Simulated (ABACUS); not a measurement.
Run report: CdS, band-structure run

CdS (2 atoms in the cell), computed with Kohn-Sham DFT of a periodic cell, LDA-PW92, GBRV ultrasoft 1.5 LDA, no spin polarisation (ABACUS 3.10.1).

The structure derives from an entry of the Crystallography Open Database. It belongs to a series of runs on one base structure; here: bands on the converged density.

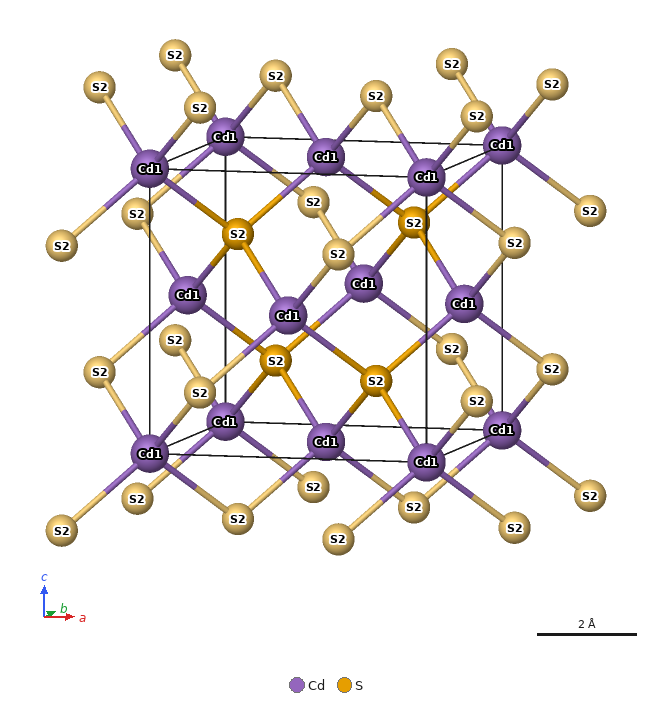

**Figure 1.** The input geometry (ball-and-stick view of the cell 4 times as large as that of the calculation, set on its symmetry axes, seen slightly off an axis; neighbours outside the cell are drawn fainter; atoms are numbered from 1 in the order of the input).

**Summary**

```json
{"quantity": "outcome", "value": "converged"}
{"quantity": "space group (tolerance 0.01 Å)", "value": "F-43m (216)"}
{"quantity": "electrons treated", "value": "18"}
{"quantity": "Fermi energy of the self-consistent step", "value": "5.798 eV"}
{"quantity": "gap on the band path", "value": "0.83 eV"}
{"quantity": "hardware", "value": "4 threads of AMD EPYC (Zen 5), 16 GiB of memory available, shared host"}
{"quantity": "wall time", "value": "3.6 s (CPU time 14 s)"}
{"quantity": "peak memory", "value": "0.72 GiB"}
```

**Input file**
```
INPUT_PARAMETERS
suffix              CdS
calculation         nscf
basis_type          pw
pseudo_dir          ./
symmetry            -1
dft_functional      LDA_X+LDA_C_PW
ecutwfc             40.0
pseudo_rcut         10
nspin               1
nbands              19
ks_solver           dav
smearing_method     fd
smearing_sigma      0.00367493
scf_thr             1e-08
scf_nmax            100
mixing_type         broyden
mixing_beta         0.7
ecutrho             320.0
init_chg            file
pw_diag_thr         1e-07
out_band            1
kpar                4
```

**File STRU**
```
ATOMIC_SPECIES
Cd 112.4140 cd_lda_v1.uspp.F.UPF
S 32.0600 s_lda_v1.4.uspp.F.UPF

LATTICE_CONSTANT
1.8897261246

LATTICE_VECTORS
0.0000000000 2.9165000000 2.9165000000
2.9165000000 0.0000000000 2.9165000000
2.9165000000 2.9165000000 0.0000000000

ATOMIC_POSITIONS
Direct

Cd
0.0
1
0.0000000000 0.0000000000 0.0000000000 1 1 1

S
0.0
1
0.2500000000 0.2500000000 0.2500000000 1 1 1
```

**File KPT**
```
K_POINTS
12
Line
0.00000000 0.00000000 0.00000000 10 // G
0.50000000 0.00000000 0.50000000 10 // X
0.50000000 0.25000000 0.75000000 10 // W
0.37500000 0.37500000 0.75000000 10 // K
0.00000000 0.00000000 0.00000000 10 // G
0.50000000 0.50000000 0.50000000 10 // L
0.62500000 0.25000000 0.62500000 10 // U
0.50000000 0.25000000 0.75000000 10 // W
0.50000000 0.50000000 0.50000000 10 // L
0.37500000 0.37500000 0.75000000 1 // K
0.62500000 0.25000000 0.62500000 10 // U
0.50000000 0.00000000 0.50000000 1 // X
```

Launch command:
```bash
OMP_NUM_THREADS=1 mpirun -np 4 abacus > log
```

**Output**
```
ABACUS v3.10.1

               Atomic-orbital Based Ab-initio Computation at UStc

 ------------------------------------------------------------------------------------

 READING GENERAL INFORMATION
                           global_out_dir = OUT.CdS/
                           global_in_card = INPUT
                               pseudo_dir = ./
                              orbital_dir =
                                    DSIZE = 4
                                    GSIZE = 1

 READING UNITCELL INFORMATION
                                    ntype = 2
                  lattice constant (Bohr) = 1.88973
              lattice constant (Angstrom) = 1

 READING ATOM TYPE 1
                               atom label = Cd
                      L=0, number of zeta = 1
                      L=1, number of zeta = 1
                      L=2, number of zeta = 1
             number of atom for this type = 1

 READING ATOM TYPE 2
                               atom label = S
                      L=0, number of zeta = 1
                      L=1, number of zeta = 1
                      L=2, number of zeta = 1
             number of atom for this type = 1

                        TOTAL ATOM NUMBER = 2
DIRECT COORDINATES
    atom                   x                   y                   z     mag                  vx                  vy                  vz
taud_Cd1            0.0000000000        0.0000000000        0.0000000000  0.0000        0.0000000000        0.0000000000        0.0000000000
taud_S1            0.2500000000        0.2500000000        0.2500000000  0.0000        0.0000000000        0.0000000000        0.0000000000

                          Volume (Bohr^3) = 334.821
                             Volume (A^3) = 49.6153

 Lattice vectors: (Cartesian coordinate: in unit of a_0)
                   +0             +2.9165             +2.9165
              +2.9165                  +0             +2.9165
              +2.9165             +2.9165                  +0
 Reciprocal vectors: (Cartesian coordinate: in unit of 2 pi/a_0)
            -0.171438           +0.171438           +0.171438
            +0.171438           -0.171438           +0.171438
            +0.171438           +0.171438           -0.171438
 The esolver type has been set to : ksdft_pw

                PAO radial cut off (Bohr) = 10

 Read in pseudopotential file is cd_lda_v1.uspp.F.UPF
                     pseudopotential type = US
          exchange-correlation functional = PZ
                 nonlocal core correction = 1
                        valence electrons = 12
                                     lmax = 2
                           number of zeta = 3
                     number of projectors = 6
                           L of projector = 0
                           L of projector = 0
                           L of projector = 1
                           L of projector = 1
                           L of projector = 2
                           L of projector = 2
 XC functional updated to : LDA_X+LDA_C_PW
          exchange-correlation functional = LDA_X+LDA_C_PW
                PAO radial cut off (Bohr) = 10

 Read in pseudopotential file is s_lda_v1.4.uspp.F.UPF
                     pseudopotential type = US
          exchange-correlation functional = PZ
                 nonlocal core correction = 1
                        valence electrons = 6
                                     lmax = 2
                           number of zeta = 2
                     number of projectors = 6
                           L of projector = 0
                           L of projector = 0
                           L of projector = 1
                           L of projector = 1
                           L of projector = 2
                           L of projector = 2
 XC functional updated to : LDA_X+LDA_C_PW
          exchange-correlation functional = LDA_X+LDA_C_PW
     initial pseudo atomic orbital number = 13

 SETUP THE ELECTRONS NUMBER
            electron number of element Cd = 12
      total electron number of element Cd = 12
             electron number of element S = 6
       total electron number of element S = 6
            AUTOSET number of electrons:  = 18
                           occupied bands = 9
                                   NBANDS = 19
                                   NLOCAL = 18

 SETUP THE PLANE WAVE BASIS
 energy cutoff for charge/potential (unit:Ry) = 160
            fft grid for charge/potential = [ 32, 32, 32 ]
                        fft grid division = [ 1, 1, 1 ]
        big fft grid for charge/potential = [ 45, 45, 45 ]
                                     nbxx = 91125
                                     nrxx = 32768

 SETUP PLANE WAVES FOR CHARGE/POTENTIAL
                    number of plane waves = 11575
                         number of sticks = 673

 PARALLEL PW FOR CHARGE/POTENTIAL
     PROC   COLUMNS(POT)             PW
        1            673          11575
 --------------- sum -------------------
        1            673          11575
                            number of |g| = 167
                                  max |g| = 14.4604
                                  min |g| = 0

 energy cutoff for dense charge/potential (unit:Ry) = 320
      fft grid for dense charge/potential = [ 45, 45, 45 ]
                                     nrxx = 91125

 SETUP PLANE WAVES FOR dense CHARGE/POTENTIAL
                    number of plane waves = 32455
                         number of sticks = 1345

 PARALLEL PW FOR dense CHARGE/POTENTIAL
     PROC   COLUMNS(POT)             PW
        1           1345          32455
 --------------- sum -------------------
        1           1345          32455
                            number of |g| = 331
                                  max |g| = 28.9209
                                  min |g| = 0

----------- Double Check Mixing Parameters Begin ------------
mixing_type: broyden
mixing_beta: 0.7
mixing_gg0: 1
mixing_gg0_min: 0.1
mixing_ndim: 8
----------- Double Check Mixing Parameters End ------------

 SETUP K-POINTS
                                    nspin = 1
                                   nkstot = 102
K-POINTS DIRECT COORDINATES
 KPOINTS    DIRECT_X    DIRECT_Y    DIRECT_Z  WEIGHT
       1  0.00000000  0.00000000  0.00000000  1.0000
       2  0.05000000  0.00000000  0.05000000  1.0000
       3  0.10000000  0.00000000  0.10000000  1.0000
       4  0.15000000  0.00000000  0.15000000  1.0000
       5  0.20000000  0.00000000  0.20000000  1.0000
       6  0.25000000  0.00000000  0.25000000  1.0000
       7  0.30000000  0.00000000  0.30000000  1.0000
       8  0.35000000  0.00000000  0.35000000  1.0000
       9  0.40000000  0.00000000  0.40000000  1.0000
      10  0.45000000  0.00000000  0.45000000  1.0000
      11  0.50000000  0.00000000  0.50000000  1.0000
      12  0.50000000  0.02500000  0.52500000  1.0000
      13  0.50000000  0.05000000  0.55000000  1.0000
      14  0.50000000  0.07500000  0.57500000  1.0000
      15  0.50000000  0.10000000  0.60000000  1.0000
      16  0.50000000  0.12500000  0.62500000  1.0000
      17  0.50000000  0.15000000  0.65000000  1.0000
      18  0.50000000  0.17500000  0.67500000  1.0000
      19  0.50000000  0.20000000  0.70000000  1.0000
      20  0.50000000  0.22500000  0.72500000  1.0000
      21  0.50000000  0.25000000  0.75000000  1.0000
      22  0.48750000  0.26250000  0.75000000  1.0000
      23  0.47500000  0.27500000  0.75000000  1.0000
      24  0.46250000  0.28750000  0.75000000  1.0000
      25  0.45000000  0.30000000  0.75000000  1.0000
      26  0.43750000  0.31250000  0.75000000  1.0000
      27  0.42500000  0.32500000  0.75000000  1.0000
      28  0.41250000  0.33750000  0.75000000  1.0000
      29  0.40000000  0.35000000  0.75000000  1.0000
      30  0.38750000  0.36250000  0.75000000  1.0000
[... 72 further k points ...]

           k-point number in this process = 26
       minimum distributed K point number = 25

[... K-POINTS CARTESIAN COORDINATES: 26 rows ...]

[... K-POINTS DIRECT COORDINATES: 26 rows ...]

 SETUP PLANE WAVES FOR WAVE FUNCTIONS
     energy cutoff for wavefunc (unit:Ry) = 40
              fft grid for wave functions = [ 32, 32, 32 ]
                    number of plane waves = 1917
                         number of sticks = 199

 PARALLEL PW FOR WAVE FUNCTIONS
     PROC   COLUMNS(POT)             PW
        1            199           1917
 --------------- sum -------------------
        1            199           1917

 SETUP NONLOCAL PSEUDOPOTENTIALS IN PLANE WAVE BASIS
 Cd non-local projectors:
 projector 1 L=0
 projector 2 L=0
 projector 3 L=1
 projector 4 L=1
 projector 5 L=2
 projector 6 L=2
 S non-local projectors:
 projector 1 L=0
 projector 2 L=0
 projector 3 L=1
 projector 4 L=1
 projector 5 L=2
 projector 6 L=2
      TOTAL NUMBER OF NONLOCAL PROJECTORS = 36

 Init Non-Local PseudoPotential table :
 Init Non-Local-Pseudopotential done.

                                     npwx = 1459

 Make real space PAO into reciprocal space.
       max mesh points in Pseudopotential = 767
     dq(describe PAO in reciprocal space) = 0.01
                                    max q = 763

 number of pseudo atomic orbitals for Cd is 3
WARNING: norm of atomic wavefunction # 2 of atomic type Cd is 0.999992, renormalized
WARNING: norm of atomic wavefunction # 3 of atomic type Cd is 0.999281, renormalized

 number of pseudo atomic orbitals for S is 2
WARNING: norm of atomic wavefunction # 2 of atomic type S is 0.999996, renormalized

 -------------------------------------------
 NONSELF-CONSISTENT
 -------------------------------------------
                                 init_chg = file
 try to read charge from file
 Read in the charge density: OUT.CdS//CdS-CHARGE-DENSITY.restart

 PW ALGORITHM --------------- ION=   1  ELEC=   1--------------------------------
 k(1/102) Iter steps (avg)=14 threshold=1e-07
 k(2/102) Iter steps (avg)=15 threshold=1e-07
 k(3/102) Iter steps (avg)=13 threshold=1e-07
 k(4/102) Iter steps (avg)=13 threshold=1e-07
 k(5/102) Iter steps (avg)=21 threshold=1e-07
 k(6/102) Iter steps (avg)=19 threshold=1e-07
 k(7/102) Iter steps (avg)=18 threshold=1e-07
 k(8/102) Iter steps (avg)=18 threshold=1e-07
 k(9/102) Iter steps (avg)=18 threshold=1e-07
 k(10/102) Iter steps (avg)=18 threshold=1e-07
 k(11/102) Iter steps (avg)=17 threshold=1e-07
 k(12/102) Iter steps (avg)=17 threshold=1e-07
 k(13/102) Iter steps (avg)=18 threshold=1e-07
 k(14/102) Iter steps (avg)=16 threshold=1e-07
 k(15/102) Iter steps (avg)=20 threshold=1e-07
 k(16/102) Iter steps (avg)=18 threshold=1e-07
 k(17/102) Iter steps (avg)=20 threshold=1e-07
 k(18/102) Iter steps (avg)=18 threshold=1e-07
 k(19/102) Iter steps (avg)=21 threshold=1e-07
 k(20/102) Iter steps (avg)=17 threshold=1e-07
 k(21/102) Iter steps (avg)=24 threshold=1e-07
 k(22/102) Iter steps (avg)=17 threshold=1e-07
 k(23/102) Iter steps (avg)=20 threshold=1e-07
 k(24/102) Iter steps (avg)=20 threshold=1e-07
 k(25/102) Iter steps (avg)=18 threshold=1e-07
 k(26/102) Iter steps (avg)=19 threshold=1e-07
[... levels at 26 k points of this process ...]

 Density error is 0.00000000000
                          Error Threshold = 1.00000000000e-07
----------------------------------------------------------
     Energy           Rydberg                 eV
----------------------------------------------------------
 E_KohnSham     -138.7314054593      -1887.5376057951
 E_KS(sigma->0) -138.7314047141      -1887.5375956560
 E_Harris       -138.7314054593      -1887.5376057951
 E_band         -1.0431945445        -14.1933899277
 E_one_elec     -38.4751336161       -523.4810484909
 E_Hartree      32.4975835352        442.1523073099
 E_xc           -47.4074535769       -645.0114963167
 E_Ewald        -85.3464003111       -1161.1973480193
 E_entropy(-TS) -0.0000014904        -0.0000202781
 E_descf        0.0000000000         0.0000000000
 E_exx          0.0000000000         0.0000000000
 E_Fermi        0.4269027854         5.8083103734
----------------------------------------------------------

 charge density convergence is achieved
 final etot is -1887.5376058 eV
 EFERMI = 5.8083103734 eV

 STATE ENERGY(eV) AND OCCUPATIONS    NSPIN == 1
 1/26 kpoint (Cartesian) = 0.0000 0.0000 0.0000 (1459 pws)
       1       -7.04690      0.0196078
       2       -2.40153      0.0196078
       3       -2.40153      0.0196078
       4       -2.40153      0.0196078
       5       -1.91451      0.0196078
       6       -1.91451      0.0196078
       7        5.35365      0.0196056
       8        5.35365      0.0196056
       9        5.35365      0.0196056
      10        6.18424    1.06394e-05
      11        11.6572    3.08809e-53
      12        11.6572    3.08809e-53
      13        11.6572    3.08808e-53
      14        16.3808        0.00000
      15        16.7134        0.00000
      16        16.7134        0.00000
      17        18.3865        0.00000
      18        18.3865        0.00000
      19        18.3865        0.00000

 2/26 kpoint (Cartesian) = 0.0000 0.017144 0.0000 (1435 pws)
       1       -7.03233      0.0196078
       2       -2.39545      0.0196078
       3       -2.39414      0.0196078
       4       -2.39414      0.0196078
       5       -1.91744      0.0196078
       6       -1.91220      0.0196078
       7        5.03658      0.0196078
       8        5.29435      0.0196072
       9        5.29435      0.0196072
      10        6.52131    1.25726e-08
      11        11.5201    4.79355e-52
      12        11.7338    6.67396e-54
      13        11.7338    6.67394e-54
      14        16.2658        0.00000
      15        16.6154        0.00000
      16        16.7262        0.00000
      17        18.4789        0.00000
      18        18.4789        0.00000
      19        18.5708        0.00000

 3/26 kpoint (Cartesian) = 0.0000 0.034288 0.0000 (1427 pws)
       1       -6.99002      0.0196078
       2       -2.37659      0.0196078
       3       -2.37256      0.0196078
       4       -2.37256      0.0196078
       5       -1.92577      0.0196078
       6       -1.90589      0.0196078
       7        4.51326      0.0196078
       8        5.12781      0.0196078
       9        5.12781      0.0196078
      10        7.09768    1.23897e-13
      11        11.1751    4.75331e-49
      12        11.9545    8.08135e-56
      13        11.9545    8.08132e-56
      14        15.4464    3.77249e-86
      15        16.7643        0.00000
      16        17.2196        0.00000
      17        18.7534        0.00000
      18        18.7534        0.00000
      19        18.8427        0.00000

 4/26 kpoint (Cartesian) = 0.0000 0.051432 0.0000 (1427 pws)
       1       -6.92397      0.0196078
       2       -2.34304      0.0196078
       3       -2.33801      0.0196078
       4       -2.33801      0.0196078
       5       -1.93697      0.0196078
       6       -1.89605      0.0196078
       7        3.97619      0.0196078
       8        4.88249      0.0196078
       9        4.88249      0.0196078
      10        7.69892    7.42737e-19
      11        10.7407    2.82097e-45
      12        12.2973    8.50292e-59
      13        12.2973    8.50292e-59
      14        14.6391    3.88525e-79
      15        16.8259        0.00000
      16        18.0765        0.00000
      17        19.1383        0.00000
      18        19.2017        0.00000
      19        19.2017        0.00000

 5/26 kpoint (Cartesian) = 0.0000 0.068575 0.0000 (1427 pws)
       1       -6.84062      0.0196078
       2       -2.29458      0.0196078
       3       -2.29266      0.0196078
       4       -2.29266      0.0196078
       5       -1.94481      0.0196078
       6       -1.88354      0.0196078
       7        3.44958      0.0196078
       8        4.59285      0.0196078
       9        4.59285      0.0196078
      10        8.25952    1.00343e-23
      11        10.3044    1.73759e-41
      12        12.7377    1.27218e-62
      13        12.7377    1.27218e-62
      14        13.9842    1.89442e-73
      15        16.9082        0.00000
      16        19.0203        0.00000
      17        19.5660        0.00000
      18        19.8082        0.00000
      19        19.8082        0.00000

 6/26 kpoint (Cartesian) = 0.0000 0.085719 0.0000 (1427 pws)
       1       -6.74830      0.0196078
       2       -2.23984      0.0196078
       3       -2.23984      0.0196078
       4       -2.23876      0.0196078
       5       -1.93481      0.0196078
       6       -1.86974      0.0196078
       7        2.93951      0.0196078
       8        4.29135      0.0196078
       9        4.29135      0.0196078
      10        8.70617    1.32412e-27
      11        9.92634    3.33908e-38
      12        13.2545    4.12627e-67
      13        13.2545    4.12627e-67
      14        13.5604    9.09610e-70
      15        17.0063        0.00000
      16        19.6773        0.00000
      17        20.4335        0.00000
      18        20.5354        0.00000
      19        20.5354        0.00000

[... levels at 20 further k points ...]

 --------------------------------------------
 !FINAL_ETOT_IS -1887.537605795068 eV
 --------------------------------------------

 Output bands in file: OUT.CdS/BANDS_1.dat
```

**Standard output**
```
ABACUS v3.10.1

               Atomic-orbital Based Ab-initio Computation at UStc

 dft_functional readin is: LDA_X+LDA_C_PW
 dft_functional in pseudopot file is: PZ
 Please make sure this is what you need
 dft_functional readin is: LDA_X+LDA_C_PW
 dft_functional in pseudopot file is: PZ
 Please make sure this is what you need
 UNIFORM GRID DIM        : 32 * 32 * 32
 UNIFORM GRID DIM(BIG)   : 45 * 45 * 45
 UNIFORM GRID DIM(DENSE) : 45 * 45 * 45
func,idLDA_X 1
func,idLDA_C_PW 12
 ---------------------------------------------------------
 ---------------------------------------------------------
 SPIN    KPOINTS         PROCESSORS  THREADS
 1       102             4           4
 ---------------------------------------------------------
 Use plane wave basis
 ---------------------------------------------------------
 ELEMENT NATOM       XC
 Cd      1
 S       1
 ---------------------------------------------------------
 Initial plane wave basis and FFT box
 ---------------------------------------------------------
 -------------------------------------------
 NONSELF-CONSISTENT :
 -------------------------------------------
 START CHARGE      : file
 ITER       ETOT/eV          EDIFF/eV         DRHO     TIME/s
 DA1     -1.88753761e+03   0.00000000e+00   0.0000e+00   2.33
```
